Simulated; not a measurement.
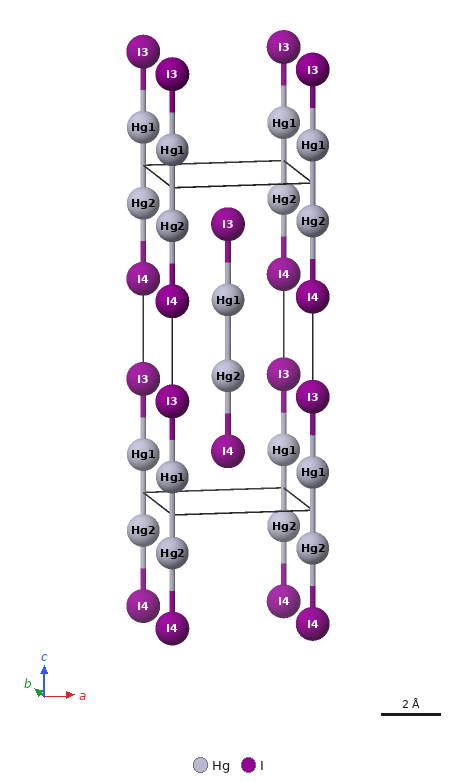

*The structure as given in the input (ball-and-stick view of the cell 2 times as large as that of the calculation, set on its symmetry axes, seen slightly off an axis; atoms are numbered from 1 in the order of the input). An atom can appear more than once, as a periodic image.*

# Field-gradient calculation of HgI

HgI (4 atoms in the cell), computed with DFT, LDA, PAW with the program's default frozen-core files, scalar-relativistic, no spin polarisation.

The structure derives from an entry of the Crystallography Open Database. It belongs to a series of runs on one base structure; here: zz strain of -2 %, PAW files. Figures and captions count atoms from 1; the log counts them from 0 in places.

### The program's output
```
I, Hg: output.efg is read without spin–orbit coupling, which moves field gradients at and beside such atoms by some per cent and up to a factor of two; PAW files take it under magnetization.noncollinear and magnetization.spin_orbit
Engine: dft, x86_64-unknown-linux-gnu
Pseudopotentials: kind: paw
Pseudopotential: Hg, paw, valence charge 20, recommended cutoff 420 eV (normal), Hg.paw
Pseudopotential: I, paw, valence charge 17, recommended cutoff 420 eV (normal), I.paw
Functional definition: SPW92
  exchange = slater_x
  correlation = pw_c
Crystal: 4 atoms, lattice volume = 137.708 Å³
Basis set: ecut = 420 eV, 2671 PW (Γ)
Bands: 45, of which v1, the nominal top of the filled ones, is band 37 counted from 1 (36 counted from 0)
Symmetry: 16 space group operations
Space group: I4/mmm (ITA 139), of the structure as read, at distance tolerance 5.2e-5 Å
k-points: 59 of 512
Non-local potential: Hg, projectors of the file, l = 0: 3, l = 1: 2, l = 2: 2, l = 3: 1
Non-local potential: I, projectors of the file, l = 0: 2, l = 1: 2, l = 2: 2, l = 3: 2
PAW form: soft (Blöchl's): semilocal exchange-correlation on the pseudo side does not see the compensation charge
PAW frozen core: Hg, regenerated for the run's functional, and the local potential with it (the file was generated under x = pbe(κ = 0.804, μ = 0.2195149727645171), c = pbe(β = 0.06672455060314922))
PAW frozen core: I, regenerated for the run's functional, and the local potential with it (the file was generated under x = pbe(κ = 0.804, μ = 0.2195149727645171), c = pbe(β = 0.06672455060314922))
PAW one-centre angular grid: Hg, 590 points (default); XC on 64 Gauss nodes
PAW one-centre angular grid: I, 590 points (default); XC on 64 Gauss nodes
Initial density: superposition of atomic densities (neutral atoms: chi_scale 0, normalization atom), corrected by the library's trained network
Initial wavefunctions: pseudopotential atomic-orbital guess
Functional: x = slater, c = lda
SCF iter   1: F=—  HF=-41757.337419 eV  |F-HF|=—  |Δ(HF+E_count)|=         —  Δρ=4.18e-3  dr2=1.33e-2  ethr=1.77e-3  ⟨swp⟩=8.6  Hψ=12030  notcnv=0  defer=2
preconditioner: auto → Resta (q_TF=auto, 2.460 Å⁻¹)  ε∞=4.3  [insulator: Δε(μ)=1.775 eV  Ē_g=10.729 eV  σ=0.020 eV  W_gap=1.00  n_scr=32 (ndim 8)  ℏωp=19.5 eV  f_vac=0.118  D(μ)=0.00/eV (n_scr^D=0)  ε∞_Penn≈4.3]
SCF iter   2: F=—  HF=-41757.335006 eV  |F-HF|=—  |Δ(HF+E_count)|=   2.41e-3  Δρ=2.14e-3  dr2=3.83e-3  ethr=1.79e-5  ⟨swp⟩=2.3  Hψ=4584  notcnv=0  defer=128
SCF iter   3: F=—  HF=-41757.334227 eV  |F-HF|=—  |Δ(HF+E_count)|=   7.80e-4  Δρ=4.86e-4  dr2=2.76e-4  ethr=5.17e-6  ⟨swp⟩=2.6  Hψ=4095  notcnv=0  defer=69
automatic band count: iteration 3 solves 44 bands in place of 45: the levels show a gap, and the empty bands left out lie too high to hold charge; the band table lists the bands solved (type scf.n_extra_bands for more)
SCF iter   4: F=—  HF=-41757.334218 eV  |F-HF|=—  |Δ(HF+E_count)|=   8.27e-6  Δρ=1.21e-4  dr2=2.45e-5  ethr=3.73e-7  ⟨swp⟩=2.5  Hψ=4334  notcnv=0  defer=69
SCF iter   5: F=—  HF=-41757.334119 eV  |F-HF|=—  |Δ(HF+E_count)|=   9.91e-5  Δρ=3.73e-5  dr2=2.67e-6  ethr=3.31e-8  ⟨swp⟩=2.5  Hψ=3447  notcnv=0  defer=69
SCF iter   6: F=—  HF=-41757.334120 eV  |F-HF|=—  |Δ(HF+E_count)|=   1.07e-6  Δρ=9.87e-6  dr2=1.91e-7  ethr=3.60e-9  ⟨swp⟩=2.2  Hψ=4198  notcnv=0  defer=69
SCF iter   7: F=-41757.334120 eV  HF=-41757.334120 eV  |F-HF|=2.86e-9  |Δ(HF+E_count)|=   9.02e-8  Δρ=2.27e-6  dr2=7.80e-9  ethr=1.35e-10  ⟨swp⟩=8.6  Hψ=10350  notcnv=0
SCF 1 converged in 7 iterations: F = -41757.334120 eV  dr2 = 7.80e-9
  greatest PAW one-centre occupation: 1.000 electrons in one spin orbital (limit 2), on the I atom at site 3 (counted from 0), in its partial waves of l = 2
SCF converged after 7 iterations
Free energy (F): -41757.334120 eV
Harris-Foulkes:  -41757.334120 eV  (|F-HF|=2.86e-9)
Internal energy: -41757.334120 eV  (E = F + TS)
E sigma→0 (E₀):  -41757.334120 eV
Fermi energy:    7.984002 eV
--- Per-component energies (eV) ---
  E_band       = -1746.136124
  E_kinetic    = 1588.866600
  E_local      = -10454.927241  (includes V_loc(G=0)·N_el)
  E_nonlocal   = -10.761775
  E_hartree    = 4822.826531
  E_xc         = -692.067959
  E_vxc        = -780.683190  (∫ρ·V_xc dr)
  E_paw        = -28629.959709  (= ΣΔE_a)
  E_vpaw       = -1734.289412  (= ΣTr[D̂ρ^β])
  E_aug_tail   = 0.001821  (compensation charges beyond the density's cutoff)
  E_ewald      = -8384.027003
  E_core_change = 2.714616  (= ΣΔE_core)
  E_smearing   = -0.000000  (= −TS)
  E_closure    = 0.000000  (closes the sum)
  Σ components = -41757.334120   (vs F -41757.334120, Δ=0.00e0)
--- Forces (eV/Å), atoms counted from 1 ---
  atom   1  Hg     0.00000000    -0.00000000    -0.98189118
  atom   2  Hg     0.00000000     0.00000000     0.98189118
  atom   3  I     -0.00000000    -0.00000000     0.59736288
  atom   4  I      0.00000000     0.00000000    -0.59736288
  max |Σ_I F_I| component: 1.11e-16 eV/Å
--- Stress (GPa, compression-positive) ---
       -1.023723       0.000000       0.000000
        0.000000      -1.023723       0.000000
        0.000000       0.000000       2.010908
  P = ⅓ Tr σ = -0.0122 GPa (-0.122 kbar)
--- PAW observables at the nuclei: V_zz in 10²¹ V/m², potentials from the cell's mean, atoms counted from 1 ---
  atom   1  Hg V_zz =   -48.424445   η = 0.0000   by run symmetry: allowed
            electrostatic potential = -16788.403402 V   contact ρ = 14075571.002961 e/Å³
  atom   2  Hg V_zz =   -48.424445   η = 0.0000   by run symmetry: allowed
            electrostatic potential = -16788.403402 V   contact ρ = 14075571.002961 e/Å³
  atom   3  I  V_zz =   +49.336060   η = 0.0000   by run symmetry: allowed
            electrostatic potential = -8889.362262 V   contact ρ = 1597668.498863 e/Å³
  atom   4  I  V_zz =   +49.336060   η = 0.0000   by run symmetry: allowed
            electrostatic potential = -8889.362262 V   contact ρ = 1597668.498863 e/Å³
--- Band table (eV; the first three rows and the last of 59) ---
  k-point 0: bands = ["-106.8138", "-106.8087", "-55.2739", "-55.1606", "-55.0607", "-55.0607", "-55.0509", "-55.0509", "-37.0167", "-37.0118", "-36.9613", "-36.9613", "-36.9607", "-36.9607", "-36.8283", "-36.8276", "-36.8274", "-36.8272", "-5.4075", "-4.4795", "-0.0880", "0.9713", "0.9713", "1.5544", "1.5772", "1.7045", "1.7045", "1.7111", "1.7667", "2.0816", "3.6978", "4.0748", "4.2832", "5.5741", "5.5741", "6.1493", "6.1493", "10.5915", "11.8738", "11.8738", "12.7996", "13.7622", "13.9290", "15.5179"]
  k-point 1: bands = ["-106.8138", "-106.8087", "-55.2739", "-55.1606", "-55.0608", "-55.0608", "-55.0509", "-55.0509", "-37.0167", "-37.0118", "-36.9614", "-36.9613", "-36.9607", "-36.9606", "-36.8283", "-36.8276", "-36.8274", "-36.8272", "-5.3522", "-4.5044", "-0.0831", "0.9431", "0.9689", "1.5299", "1.5867", "1.6643", "1.6645", "1.7490", "1.8065", "2.0450", "3.4320", "3.9030", "4.3215", "5.4523", "6.0753", "6.1303", "6.5962", "10.5930", "10.9051", "11.5760", "13.0925", "14.0621", "14.1977", "14.5510"]
  k-point 2: bands = ["-106.8138", "-106.8087", "-55.2739", "-55.1606", "-55.0608", "-55.0608", "-55.0509", "-55.0509", "-37.0167", "-37.0117", "-36.9616", "-36.9613", "-36.9607", "-36.9604", "-36.8281", "-36.8277", "-36.8273", "-36.8273", "-5.2198", "-4.5715", "-0.0757", "0.8819", "0.9637", "1.5096", "1.6130", "1.6289", "1.6395", "1.7816", "1.8556", "1.9972", "3.0957", "3.8533", "4.5683", "5.1759", "5.8765", "6.3588", "6.8847", "10.6615", "10.9785", "11.3367", "12.6230", "13.4767", "13.8471", "15.0780"]
  k-point 58: bands = ["-106.8138", "-106.8087", "-55.2739", "-55.1607", "-55.0608", "-55.0608", "-55.0509", "-55.0509", "-37.0169", "-37.0116", "-36.9618", "-36.9618", "-36.9602", "-36.9602", "-36.8282", "-36.8276", "-36.8275", "-36.8272", "-5.0506", "-4.8638", "-0.1256", "0.8784", "0.8784", "1.5310", "1.5824", "1.6007", "1.7187", "1.7581", "1.9072", "1.9072", "2.9271", "4.7867", "4.9441", "4.9441", "6.2111", "6.6489", "6.6489", "9.8980", "11.8150", "12.2439", "13.6060", "13.6060", "14.2456", "14.2456"]
```

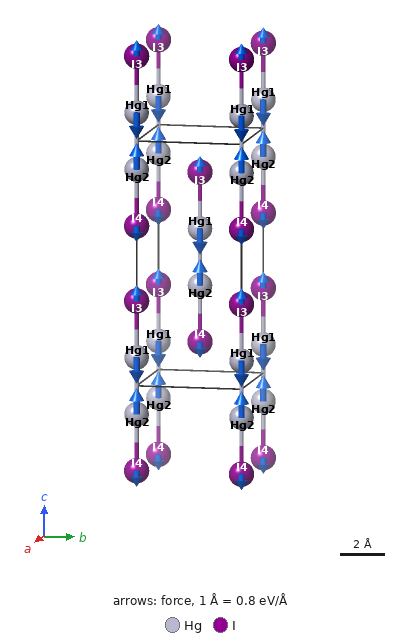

*Forces on the atoms as blue arrows (ball-and-stick view of the cell 2 times as large as that of the calculation, set on its symmetry axes, seen slightly off an axis; atoms are numbered from 1 in the order of the input).*

The largest act on Hg1, Hg2 (0.98 eV/Å); I3, I4 (0.60 eV/Å). The geometry is not a stationary point of this energy.

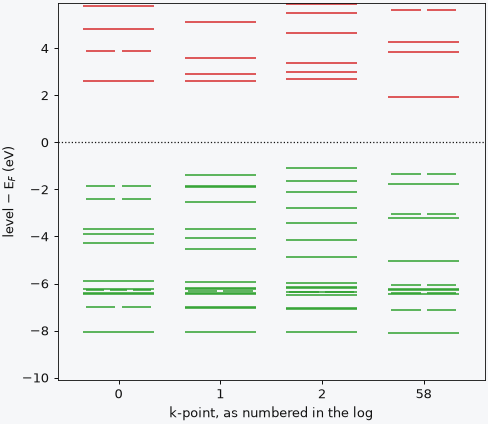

*Kohn–Sham levels near the Fermi level (dotted) at the few k-points that the log prints; levels within 0.02 eV of each other stand side by side.*

Among these points the highest filled and lowest empty levels are 3.01 eV apart; the gap on the full mesh, 1.78 eV, has an edge at a point that isn't printed.

The run was set up as follows.

### Input file
```yaml
crystal:
  lattice:
    - [-2.46, 2.46, 5.6889]
    - [2.46, -2.46, 5.6889]
    - [2.46, 2.46, -5.6889]
  atoms:
    - { symbol: Hg, position: [0.116, 0.116, 0.0] }
    - { symbol: Hg, position: [0.884, 0.884, 0.0] }
    - { symbol: I, position: [0.347, 0.347, 0.0] }
    - { symbol: I, position: [0.653, 0.653, 0.0] }
kpoints:
  mp_grid: { grid: [8, 8, 8] }
scf:
  occupations: { method: fermi_dirac, width: 0.02 }
hamiltonian:
  xc: lda
  pseudopotentials: { kind: paw }
output:
  forces: true
  stress: true
  eigenvalues: true
  efg: { contact_densities: true }
```

Command:
```bash
dft run input.yaml --threads 1 --pin off --max-ram 4096MiB --backend cpu --events-out ev --progress --plain --runs-dir out
```

### Results in brief

- outcome: converged
- space group (tolerance 0.01 Å): I4/mmm (139)
- electrons treated: 74
- free energy: −41757.3341 eV
- Fermi energy: 7.984 eV
- gap on the k-point mesh: 1.78 eV
- pressure: −0.01 GPa
- field gradient V_zz (10²¹ V/m²): Hg −48.42, Hg −48.42, I 49.34, I 49.34
- largest force (length of the vector): 0.982 eV/Å
- hardware: 1 thread of Intel Xeon (Granite Rapids), 32 GiB of memory available, shared host
- wall time: 9.7 s
- peak memory: 0.61 GiB

### Remarks

The program warns: the field gradients leave out spin–orbit coupling. Spin–orbit coupling is left out, which matters for Hg.
